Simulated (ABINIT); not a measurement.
Single-point calculation, with input and output: SnO

- system: SnO (4 atoms in the cell)
- method: Kohn-Sham DFT of a periodic cell, LDA-Teter, PseudoDojo NC SR LDA v0.4.1 standard, no spin polarisation (ABINIT 10.8.3)

The structure derives from a Materials Project entry.

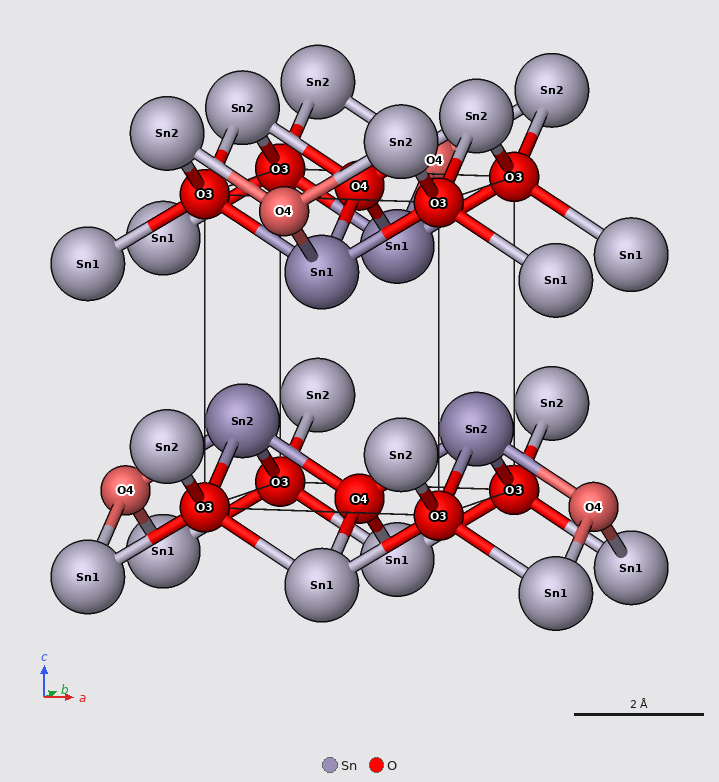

Fig. 1: The input geometry (ball-and-stick view of the cell of the calculation, seen slightly off an axis; neighbours outside the cell are drawn fainter; atoms are numbered from 1 in the order of the input). An atom can appear more than once, as a periodic image. Near neighbours in the periodic cell (some may lie outside the picture): Sn has 4 O at 2.23 Å; O has 4 Sn at 2.23 Å.

Input file
```
pp_dirpath "./"
pseudos "Sn.upf, O.upf"

acell 3.81369522 3.81369522 4.8869133 Angstrom
rprim
     1.0000000000     0.0000000000     0.0000000000
     0.0000000000     1.0000000000     0.0000000000
     0.0000000000     0.0000000000     1.0000000000
ntypat 2
znucl 50 8
natom 4
typat 1 1 2 2
xred
     0.5000000000     0.0000000000     0.7646261400
     0.0000000000     0.5000000000     0.2353738600
     0.0000000000     0.0000000000     0.0000000000
     0.5000000000     0.5000000000     0.0000000000

ecut 1142.878222 eV

kptopt 1
ngkpt 5 5 4
nshiftk 1
shiftk 0.0 0.0 0.0

ixc 1

nband 24
occopt 3
tsmear 0.00183747

nstep 100
tolvrs 1.0e-10

iomode 3
prtwf 0
prtden 0
prteig 0
prtebands 0
enunit 1
```

Hardware: 1 thread of Arm Neoverse V1, 112 GiB of memory available, shared host.

Launched with:
```bash
abinit run.abi > log 2>&1
```

Output
```
.Version 10.8.3 of ABINIT
 Symmetries : space group P4/n m m (#129); Bravais tP (primitive tetrag.)
================================================================================
 Values of the parameters that define the memory need of the present run
     intxc =       0    ionmov =       0      iscf =       7    lmnmax =       6
     lnmax =       6     mgfft =      54  mpssoang =       3    mqgrid =    3001
     natom =       4  nloc_mem =       1    nspden =       1   nspinor =       1
    nsppol =       1      nsym =      16    n1xccc =    2501    ntypat =       2
    occopt =       3   xclevel =       1
       mpw =        6255          nfft =      109350          nkpt =          18
================================================================================
================================================================================

--------------------------------------------------------------------------------
------------- Echo of variables that govern the present computation ------------
--------------------------------------------------------------------------------
 -outvars: echo values of preprocessed input variables --------
            acell      7.2068394935E+00  7.2068394935E+00  9.2349277381E+00 Bohr
              amu      1.18710000E+02  1.59994000E+01
             ecut      4.20000000E+01 Hartree
           enunit           1
         kptrlatt        5    0    0      0    5    0      0    0    4
          kptrlen      3.60341975E+01
            natom           4
            nband          24
            ngfft          45      45      54
             nkpt          18
            nstep         100
             nsym          16
           ntypat           2
           occopt           3
           prtden           0
        prtebands           0
           prteig           0
            prtwf           0
          spgroup         129
           tolvrs      1.00000000E-10
           tsmear      1.83747000E-03 Hartree
            typat      1  1  2  2
           xangst      1.9068476100E+00  0.0000000000E+00  3.7366616531E+00
                       0.0000000000E+00  1.9068476100E+00  1.1502516469E+00
                       0.0000000000E+00  0.0000000000E+00  0.0000000000E+00
                       1.9068476100E+00  1.9068476100E+00  0.0000000000E+00
            xcart      3.6034197467E+00  0.0000000000E+00  7.0612671495E+00
                       0.0000000000E+00  3.6034197467E+00  2.1736605885E+00
                       0.0000000000E+00  0.0000000000E+00  0.0000000000E+00
                       3.6034197467E+00  3.6034197467E+00  0.0000000000E+00
             xred      5.0000000000E-01  0.0000000000E+00  7.6462614000E-01
                       0.0000000000E+00  5.0000000000E-01  2.3537386000E-01
                       0.0000000000E+00  0.0000000000E+00  0.0000000000E+00
                       5.0000000000E-01  5.0000000000E-01  0.0000000000E+00
            znucl       50.00000    8.00000

================================================================================

 chkinp: Checking input parameters for consistency.

================================================================================
== DATASET  1 ==================================================================

--- !DatasetInfo
iteration_state: {dtset: 1, }
dimensions: {natom: 4, nkpt: 18, mband: 24, nsppol: 1, nspinor: 1, nspden: 1, mpw: 6255, }
cutoff_energies: {ecut:  42.0, pawecutdg:  -1.0, }
electrons: {nelect:   4.00000000E+01, charge:   0.00000000E+00, occopt:   3.00000000E+00, tsmear:   1.83747000E-03, }
meta: {optdriver: 0, ionmov: 0, optcell: 0, iscf: 7, paral_kgb: 0, }
...

 Exchange-correlation functional for the present dataset will be:
  LDA: new Teter (4/93) with spin-polarized option - ixc=1
  S. Goedecker, M. Teter, J. Huetter, PRB 54, 1703 (1996)

 Real(R)+Recip(G) space primitive vectors, cartesian coordinates (Bohr,Bohr^-1):
 R(1)=  7.2068395  0.0000000  0.0000000  G(1)=  0.1387571  0.0000000  0.0000000
 R(2)=  0.0000000  7.2068395  0.0000000  G(2)=  0.0000000  0.1387571  0.0000000
 R(3)=  0.0000000  0.0000000  9.2349277  G(3)=  0.0000000  0.0000000  0.1082846
 Unit cell volume ucvol=  4.7964862E+02 bohr^3
 Angles (23,13,12)=  9.00000000E+01  9.00000000E+01  9.00000000E+01 degrees

 getcut: wavevector=  0.0000  0.0000  0.0000  ngfft=  45  45  54
         ecut(hartree)=     42.000   => boxcut(ratio)=   2.00434

--- Pseudopotential description ------------------------------------------------
- pspini: atom type   1  psp file is ./Sn.upf
12 -1012 2 -1 1608                            pspcod,pspxc,lmax,lloc,mmax
     nproj     2     2     2

- pspini: atom type   2  psp file is ./O.upf
12 -1012 2 -1 926                             pspcod,pspxc,lmax,lloc,mmax
     nproj     2     2     1

   3.10050884E+03                                ecore*ucvol(ha*bohr**3)
--------------------------------------------------------------------------------

================================================================================

--- !BeginCycle
iteration_state: {dtset: 1, }
solver: {iscf: 7, nstep: 100, nline: 4, wfoptalg: 0, }
tolerances: {tolvrs: 1.00E-10, }
...

     iter   Etot(hartree)      deltaE(h)  residm     vres2
 ETOT  1  -189.42363874172    -1.894E+02 2.644E-01 1.579E+03
 ETOT  2  -189.56624148310    -1.426E-01 8.120E-02 3.002E+03
 ETOT  3  -190.19541418493    -6.292E-01 7.625E-03 1.266E+02
 ETOT  4  -190.20479191319    -9.378E-03 3.212E-03 7.108E+01
 ETOT  5  -190.20839657380    -3.605E-03 4.906E-04 2.124E+01
 ETOT  6  -190.21175605914    -3.359E-03 4.375E-04 1.246E-01
 ETOT  7  -190.21180602773    -4.997E-05 8.667E-05 1.327E-03
 ETOT  8  -190.21180521143     8.163E-07 1.933E-04 5.736E-03
 ETOT  9  -190.21180635433    -1.143E-06 2.425E-05 2.076E-04
 ETOT 10  -190.21180638301    -2.867E-08 6.592E-05 1.309E-06
 ETOT 11  -190.21180638311    -1.077E-10 1.034E-05 1.092E-08
 ETOT 12  -190.21180638311    -1.336E-12 2.370E-05 9.451E-10
 ETOT 13  -190.21180638311     7.248E-12 7.266E-06 3.649E-12

 At SCF step   13       vres2   =  3.65E-12 < tolvrs=  1.00E-10 =>converged.

 Cartesian components of stress tensor (hartree/bohr^3)
  sigma(1 1)=  1.03628390E-04  sigma(3 2)=  0.00000000E+00
  sigma(2 2)=  1.03628390E-04  sigma(3 1)=  0.00000000E+00
  sigma(3 3)=  9.26267492E-05  sigma(2 1)=  0.00000000E+00

--- !ResultsGS
iteration_state: {dtset: 1, }
comment   : Summary of ground state results
lattice_vectors:
- [  7.2068395,   0.0000000,   0.0000000, ]
- [  0.0000000,   7.2068395,   0.0000000, ]
- [  0.0000000,   0.0000000,   9.2349277, ]
lattice_lengths: [   7.20684,    7.20684,    9.23493, ]
lattice_angles: [ 90.000,  90.000,  90.000, ] # degrees, (23, 13, 12)
lattice_volume:   4.7964862E+02
convergence: {deltae:  7.248E-12, res2:  3.649E-12, residm:  7.266E-06, diffor: null, }
etotal    :  -1.90211806E+02
entropy   :   0.00000000E+00
fermie    :   1.99721816E-01
cartesian_stress_tensor: # hartree/bohr^3
- [  1.03628390E-04,   0.00000000E+00,   0.00000000E+00, ]
- [  0.00000000E+00,   1.03628390E-04,   0.00000000E+00, ]
- [  0.00000000E+00,   0.00000000E+00,   9.26267492E-05, ]
pressure_GPa:  -2.9410E+00
xred      :
- [  5.0000E-01,   0.0000E+00,   7.6463E-01, Sn]
- [  0.0000E+00,   5.0000E-01,   2.3537E-01, Sn]
- [  0.0000E+00,   0.0000E+00,   0.0000E+00,  O]
- [  5.0000E-01,   5.0000E-01,   0.0000E+00,  O]
cartesian_forces: # hartree/bohr
- [ -4.43826237E-31,   4.10475132E-32,   3.78142333E-03, ]
- [  1.47942079E-31,  -1.23142540E-31,  -3.78142333E-03, ]
- [  1.47942079E-31,   4.10475132E-32,  -0.00000000E+00, ]
- [  1.47942079E-31,   4.10475132E-32,  -0.00000000E+00, ]
force_length_stats: {min:   1.53530965E-31, max:   3.78142333E-03, mean:   1.89071166E-03, }
...

 Integrated electronic density in atomic spheres:
 ------------------------------------------------
 Atom  Sphere_radius  Integrated_density
    1        2.00000         10.51389913
    2        2.00000         10.51389913
    3        2.00000          6.17739785
    4        2.00000          6.16612162
================================================================================

 ----iterations are completed or convergence reached----

 Mean square residual over all n,k,spin=   42.662E-09; max=  72.664E-07
 reduced coordinates (array xred) for    4 atoms
       0.500000000000      0.000000000000      0.764626140000
       0.000000000000      0.500000000000      0.235373860000
       0.000000000000      0.000000000000      0.000000000000
       0.500000000000      0.500000000000      0.000000000000
 rms dE/dt=  1.4257E-02; max dE/dt=  3.4921E-02; dE/dt below (all hartree)
    1       0.000000000000      0.000000000000     -0.034921171164
    2       0.000000000000      0.000000000000      0.034921171164
    3       0.000000000000      0.000000000000      0.000000000000
    4       0.000000000000      0.000000000000      0.000000000000

 cartesian coordinates (angstrom) at end:
    1      1.90684761000000     0.00000000000000     3.73666165309366
    2      0.00000000000000     1.90684761000000     1.15025164690634
    3      0.00000000000000     0.00000000000000     0.00000000000000
    4      1.90684761000000     1.90684761000000     0.00000000000000

 cartesian forces (hartree/bohr) at end:
    1     -0.00000000000000     0.00000000000000     0.00378142332617
    2      0.00000000000000    -0.00000000000000    -0.00378142332617
    3      0.00000000000000     0.00000000000000    -0.00000000000000
    4      0.00000000000000     0.00000000000000    -0.00000000000000
 frms,max,avg= 1.5437596E-03 3.7814233E-03   0.000E+00  0.000E+00  0.000E+00 h/b

 cartesian forces (eV/Angstrom) at end:
    1     -0.00000000000000     0.00000000000000     0.19444860556659
    2      0.00000000000000    -0.00000000000000    -0.19444860556659
    3      0.00000000000000     0.00000000000000    -0.00000000000000
    4      0.00000000000000     0.00000000000000    -0.00000000000000
 frms,max,avg= 7.9383311E-02 1.9444861E-01   0.000E+00  0.000E+00  0.000E+00 e/A
 length scales=  7.206839493484  7.206839493484  9.234927738056 bohr
              =  3.813695220000  3.813695220000  4.886913300000 angstroms
 Fermi (or HOMO) energy (eV) =   5.43471   Average Vxc (eV)= -10.79933
 Eigenvalues (   eV  ) for nkpt=  18  k points:
 kpt#   1, nband= 24, wtk=  0.01000, kpt=  0.0000  0.0000  0.0000 (reduced coord)
 -16.59796  -16.19821  -16.19821  -16.18318  -16.14539  -16.13588  -16.09014  -16.08045
 -16.07025  -16.07025  -14.65813  -11.90386   -2.51244   -1.37093   -1.01679   -1.01679
   1.79688    2.09203    2.09203    5.14528    7.21489    9.35132    9.92346    9.92346
 prteigrs : prtvol=0 or 1, do not print more k-points.

--- !EnergyTerms
iteration_state     : {dtset: 1, }
comment             : Components of total free energy in Hartree
kinetic             :  1.16097564594127E+02
hartree             :  4.88070162190375E+01
xc                  : -5.16896340629767E+01
Ewald energy        : -1.17059765118233E+02
psp_core            :  6.46412539139775E+00
local_psp           : -1.42795126234760E+02
non_local_psp       : -5.00359851125281E+01
internal            : -1.90211804323935E+02
'-kT*entropy'       : -2.05917272426425E-06
total_energy        : -1.90211806383107E+02
total_energy_eV     : -5.17592693203649E+03
band_energy         : -1.35776580203117E+01
...

 Cartesian components of stress tensor (hartree/bohr^3)
  sigma(1 1)=  1.03628390E-04  sigma(3 2)=  0.00000000E+00
  sigma(2 2)=  1.03628390E-04  sigma(3 1)=  0.00000000E+00
  sigma(3 3)=  9.26267492E-05  sigma(2 1)=  0.00000000E+00

-Cartesian components of stress tensor (GPa)         [Pressure= -2.9410E+00 GPa]
- sigma(1 1)=  3.04885248E+00  sigma(3 2)=  0.00000000E+00
- sigma(2 2)=  3.04885248E+00  sigma(3 1)=  0.00000000E+00
- sigma(3 3)=  2.72517305E+00  sigma(2 1)=  0.00000000E+00

== END DATASET(S) ==============================================================
================================================================================

 -outvars: echo values of variables after computation  --------
            acell      7.2068394935E+00  7.2068394935E+00  9.2349277381E+00 Bohr
           etotal     -1.9021180638E+02
            fcart     -4.4382623680E-31  4.1047513230E-32  3.7814233262E-03
                       1.4794207893E-31 -1.2314253969E-31 -3.7814233262E-03
                       1.4794207893E-31  4.1047513230E-32 -0.0000000000E+00
                       1.4794207893E-31  4.1047513230E-32 -0.0000000000E+00
           strten      1.0362838955E-04  1.0362838955E-04  9.2626749222E-05
                       0.0000000000E+00  0.0000000000E+00  0.0000000000E+00
           xangst      1.9068476100E+00  0.0000000000E+00  3.7366616531E+00
                       0.0000000000E+00  1.9068476100E+00  1.1502516469E+00
                       0.0000000000E+00  0.0000000000E+00  0.0000000000E+00
                       1.9068476100E+00  1.9068476100E+00  0.0000000000E+00
             xred      5.0000000000E-01  0.0000000000E+00  7.6462614000E-01
                       0.0000000000E+00  5.0000000000E-01  2.3537386000E-01
                       0.0000000000E+00  0.0000000000E+00  0.0000000000E+00
                       5.0000000000E-01  5.0000000000E-01  0.0000000000E+00
 Calculation completed.
```

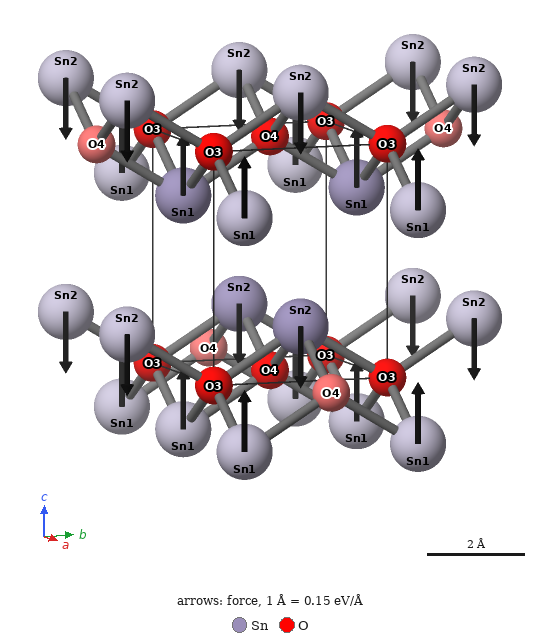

Fig. 2: Forces on the atoms as black arrows (ball-and-stick view of the cell of the calculation, seen slightly off an axis; neighbours outside the cell are drawn fainter; atoms are numbered from 1 in the order of the input). The largest act on Sn1, Sn2 (0.19 eV/Å). The geometry is not a stationary point of this energy.

Results in brief

| quantity | value |
| --- | --- |
| outcome | converged |
| space group (tolerance 0.01 Å) | P4/nmm (129) |
| electrons treated | 40 |
| free energy | −5175.9269 eV |
| Fermi energy | 5.435 eV |
| gap on the k-point mesh | 0.64 eV |
| pressure | −2.94 GPa |
| largest force (length of the vector) | 0.194 eV/Å |
| wall time | 2 min |
| peak memory | 0.11 GiB |
